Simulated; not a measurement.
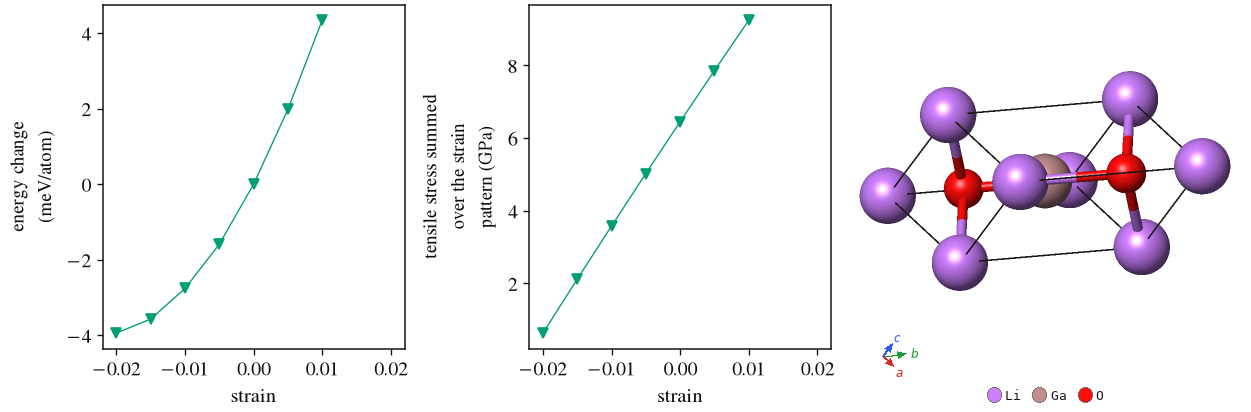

The plot gives the computed energy change and tensile stress summed over the strain pattern against strain for LiGaO₂, space group R-3m (No. 166). The cell is drawn beside the plot.

Structure:
```xyz
4
Lattice="1.4557 0.8404 4.8220 -1.4557 0.8404 4.8220 0.0000 -1.6808 4.8220" Properties=species:S:1:pos:R:3 pbc="T T T"
Li    0.0000    0.0000    0.0000
Ga    0.0000    0.0000    7.2330
O     0.0000    0.0000    3.4964
O     0.0000    0.0000   10.9696
```

Method: homogeneous strain of a crystal along one Voigt pattern with engineering shear, fractional coordinates fixed, by plane-wave density functional theory with PAW datasets, free energies less that of the undisturbed cell; scalar-relativistic. Level: LDA, no spin polarisation.

wave cutoff 420 eV; k mesh 9×9×9; occupations Gaussian; smearing width 0.05 eV; k shift (0, 0, 0) (mesh steps); start as given; strain pattern (0, 0, 1, 0, 0, 0) (xx yy zz yz xz xy with engineering shear).

The points at strain 0.0150, 0.0175 and 0.0200 are left out of the plot. What values does the calculation give there?

```
strain  energy change (meV/atom)  tensile stress summed over the strain pattern (GPa)
0.0150                      7.06                                                 10.6
0.0175                      8.59                                                 11.3
0.0200                     10.20                                                 12.0
```

Caveats: odd k mesh can miss points on the zone edge; reference crystal is not relaxed.

Timing: 10 of the runs behind this (LDA single point; inputs of 4 atoms) needed 2.9 to 3.2 s of wall time each (median 3.1 s), on one thread (processor not recorded). The program was a development build.
